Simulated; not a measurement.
## TaC: geometry relaxation (part 2 of 2)

Continued. System: TaC (Fm-3m, 2 atoms in the cell). Method: DFT PBE, scalar-relativistic, plane waves, PAW, no spin polarisation; cutoff 420 eV, 16×16×16 k-mesh, Gaussian smearing of 0.1 eV. The structure derives from an entry of the Crystallography Open Database.

Geometry of the input (Å; fractional positions):
```
0.0000  2.2270  2.2270
2.2270  0.0000  2.2270
2.2270  2.2270  0.0000
Ta 0.0000  0.0000  0.0000
C  0.5000  0.5000  0.5000
```

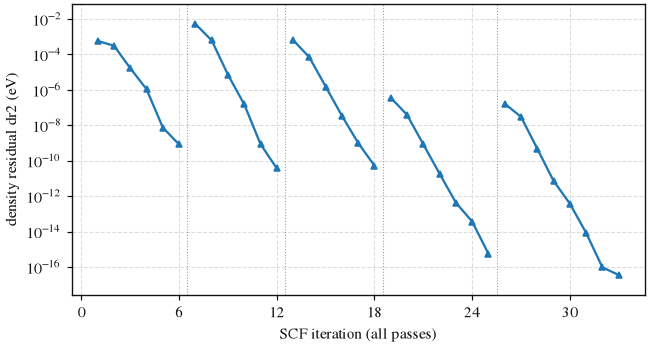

Convergence of the self-consistent field: density residual dr2 against the SCF iteration. The dotted lines part the SCF passes of the relaxation: geometry steps, rejected trials and re-solves on a re-selected basis. The 5 passes take 6 to 8 iterations each, 33 in all.

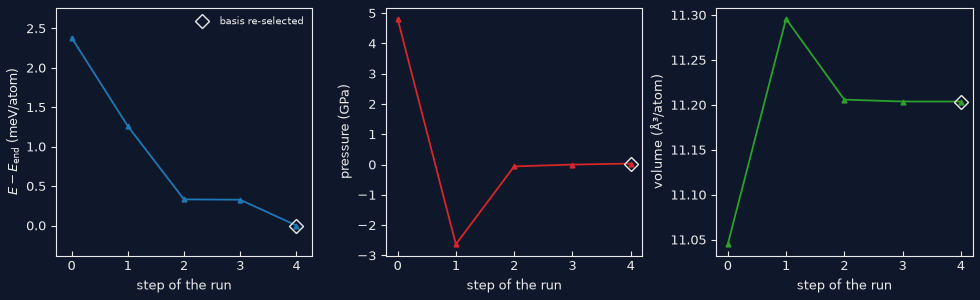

Progress of the relaxation, step by step (the first geometry is step 0 here and step 1 in the log). Over 3 geometry steps the energy falls by 2.1 meV per atom. All forces vanish by symmetry, so only the cell relaxes. The pressure goes from 4.81 to 0.03 GPa. The atoms keep their places relative to the cell (all moves are under 0.005 Å). The volume changes by +1.4 %, with a = b = c 4.454 → 4.475 Å (+0.5 %). Distances before and after: Ta1–C2 2.227 → 2.238 Å. The space group stays Fm-3m (No. 225). A last SCF at the same geometry on a re-selected plane-wave basis shifts the energy by −0.3 meV per atom. (Atoms are counted from 1 in the order of the input.)

```
basis re-selected at this cell: Δ(F+E_penalty+E_count) = -6.542e-4 eV, ΔP = +0.034 GPa vs the last step (what re-selecting the basis moved, of the pressure what is left beyond the Pulay correction that the steps carried, after the strain that the cell walked since its last selection, with what the two solves' SCF thresholds leave and, on support functions, any second-order correction that the steps lacked; it is no measure of the basis error at this ecutwfc). This SCF's stress stands 3.47e-2 GPa from its target on what of the cell is left free (relax.cell.stress_tol is 5.00e-2 GPa) and its largest allowed force component is 3.52e-30 eV/Å (relax.f_tol is 5.00e-3 eV/Å): within both
SCF converged after 8 iterations
Free energy (F): -10184.391018 eV
Harris-Foulkes:  -10184.391018 eV  (|F-HF|=9.09e-12)
Internal energy: -10184.389382 eV  (E = F + TS)
E sigma→0 (E₀):  -10184.390200 eV
Entropy (-TS):   -0.001636 eV (-0.818 meV/atom)
Fermi energy:    19.712961 eV
--- Per-component energies (eV) ---
  E_band       = -68.964746
  E_kinetic    = 456.189828
  E_local      = -560.849738  (includes V_loc(G=0)·N_el)
  E_nonlocal   = 40.799244
  E_hartree    = 190.104217
  E_xc         = -267.894886
  E_vxc        = -265.472963  (∫ρ·V_xc dr)
  E_paw        = -8495.820071  (= ΣΔE_a)
  E_vpaw       = -119.839715  (= ΣTr[D̂ρ^β])
  E_aug_tail   = 0.000164  (compensation charges beyond the density's cutoff)
  E_ewald      = -1546.918140
  E_smearing   = -0.001636  (= −TS)
  E_closure    = 0.000000  (closes the sum)
  Σ components = -10184.391018   (vs F -10184.391018, Δ=0.00e0)
--- Forces (eV/Å), atoms counted from 1 ---
  atom   1  Ta    -0.00000000     0.00000000     0.00000000
  atom   2  C      0.00000000    -0.00000000     0.00000000
  max |Σ_I F_I| component: 6.11e-30 eV/Å
--- Stress (GPa, compression-positive) ---
        0.034660      -0.000000      -0.000000
       -0.000000       0.034660      -0.000000
       -0.000000      -0.000000       0.034660
  P = ⅓ Tr σ = 0.0347 GPa (0.347 kbar)
--- Band table (eV; the first three rows and the last of 145) ---
  k-point 0: bands = ["-49.0535", "-15.3249", "-15.3249", "-15.3249", "5.0271", "18.4272", "18.4272", "18.4272", "19.2494", "19.2494", "19.2494", "20.3822", "20.3822"]
  k-point 1: bands = ["-49.0519", "-15.3524", "-15.3277", "-15.3277", "5.1346", "17.8255", "18.1653", "18.1653", "18.9055", "18.9055", "19.6129", "21.2019", "21.2019"]
  k-point 2: bands = ["-49.0472", "-15.4298", "-15.3356", "-15.3356", "5.4492", "16.7986", "17.3025", "17.3025", "19.0806", "19.0806", "20.0240", "22.5233", "22.5233"]
  k-point 144: bands = ["-48.9956", "-15.7487", "-15.7487", "-15.5726", "7.9751", "14.4977", "14.7712", "14.7712", "21.3202", "21.3202", "23.7678", "24.6088", "25.9724"]
--- Relaxed structure (4 steps of the walk, 4 accepted, 1 SCFs on fresh bases) ---
  F+E_penalty+E_count = -10184.39101807 eV   max|allowed force component| = 3.517e-30 eV/Å   (the final SCF, on the basis selected at the relaxed cell)
  cell:  # Å, volume = 22.4075 Å³
    - [-4.331066227961252e-33, 2.2376290142360102, 2.2376290142360102]
    - [2.2376290142360102, -2.7464254295277268e-33, 2.2376290142360102]
    - [2.2376290142360102, 2.2376290142360102, -2.593564268540859e-33]
  atoms:
    - { symbol: Ta, position: [-6.305903957465061e-36, 4.053795401225254e-36, 8.107590802456467e-36] }
    - { symbol: C, position: [0.5, 0.5, 0.5] }
```

## Trajectory as extended XYZ (Å, eV, eV/Å), 5 frames, from step=1 to step=5
```
2
Lattice="0.0000 2.2270 2.2270 2.2270 0.0000 2.2270 2.2270 2.2270 0.0000" Properties=species:S:1:pos:R:3:forces:R:3 step=1 energy=-10184.38625 pressure_GPa=4.81
Ta    0.0000    0.0000    0.0000    0.0000   0.0000   0.0000
C     2.2270    2.2270    2.2270    0.0000   0.0000   0.0000
2
Lattice="0.0000 2.2437 2.2437 2.2437 0.0000 2.2437 2.2437 2.2437 0.0000" Properties=species:S:1:pos:R:3:forces:R:3 step=2 energy=-10184.38849 pressure_GPa=-2.63
Ta    0.0000    0.0000    0.0000    0.0000   0.0000   0.0000
C     2.2437    2.2437    2.2437    0.0000   0.0000   0.0000
2
Lattice="0.0000 2.2378 2.2378 2.2378 0.0000 2.2378 2.2378 2.2378 0.0000" Properties=species:S:1:pos:R:3:forces:R:3 step=3 energy=-10184.39035 pressure_GPa=-0.06
Ta    0.0000    0.0000    0.0000    0.0000   0.0000   0.0000
C     2.2378    2.2378    2.2378    0.0000   0.0000   0.0000
2
Lattice="0.0000 2.2376 2.2376 2.2376 0.0000 2.2376 2.2376 2.2376 0.0000" Properties=species:S:1:pos:R:3:forces:R:3 step=4 energy=-10184.39036 pressure_GPa=0.00
Ta    0.0000    0.0000    0.0000    0.0000   0.0000   0.0000
C     2.2376    2.2376    2.2376    0.0000   0.0000   0.0000
2
Lattice="0.0000 2.2376 2.2376 2.2376 0.0000 2.2376 2.2376 2.2376 0.0000" Properties=species:S:1:pos:R:3:forces:R:3 step=5 energy=-10184.39102 pressure_GPa=0.03
Ta    0.0000    0.0000    0.0000    0.0000   0.0000   0.0000
C     2.2376    2.2376    2.2376    0.0000   0.0000   0.0000
```

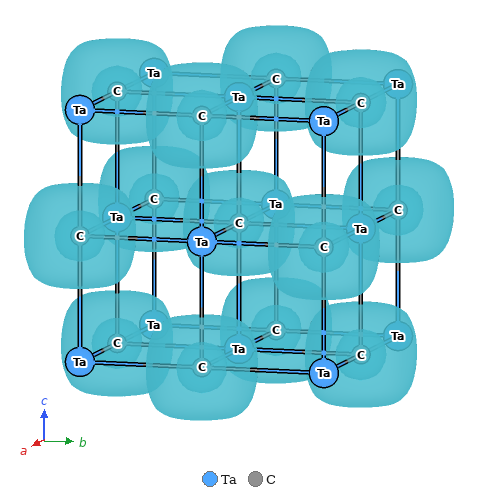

Isosurface of the electron localisation function at 0.6 (cyan), seen slightly off an axis. Core shells and regions of very low density are left out. Sticks mark near contacts. The outline is the cell set on symmetry axes. Values along some short contacts: Ta–C (2.24 Å): the ELF is about 0.25 at the midpoint; no shared pair; the contact is polar. The plotted fields are those of the smooth pseudo-waves, so they aren't physical inside the PAW spheres.

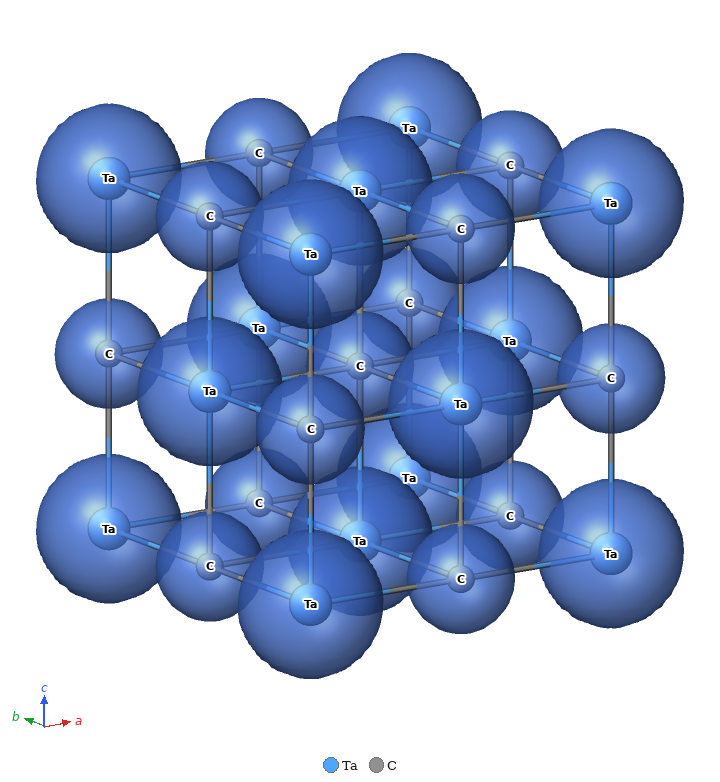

Isosurface of the valence pseudo-density at 1 e/Å³ (blue), seen at an oblique angle. Sticks mark near contacts. The outline is the cell set on symmetry axes. At this value the density breaks into separate islands; it holds about 55 % of the electrons treated as valence (semicore included). It is pinched off along the Ta–C (2.24 Å) contacts. On the grid the lowest density along these lines, outside the cores, is 0.55 e/Å³ (Ta–C, 2.24 Å).

## Key numbers

| quantity | value |
| --- | --- |
| outcome | converged |
| space group (tolerance 0.01 Å) | Fm-3m (225) |
| electrons treated | 17 |
| free energy | −10184.3910 eV |
| Fermi energy | 19.713 eV |
| gap on the k-point mesh | none (metallic) |
| pressure | 0.03 GPa |
| final volume | 22.41 Å³ |
| largest force (length of the vector) at the end | under 0.001 eV/Å |
| final cell | a = 3.164 Å, b = 3.164 Å, c = 3.164 Å, α = 60.00°, β = 60.00°, γ = 60.00° |
| wall time | 8.2 s (CPU time 16 s) |
| peak memory | 0.34 GiB |

## Notes

Spin–orbit coupling is left out, which matters for Ta.

Hardware used: 2 threads of Arm Neoverse V1. The host was shared with other jobs. The program was a development build.
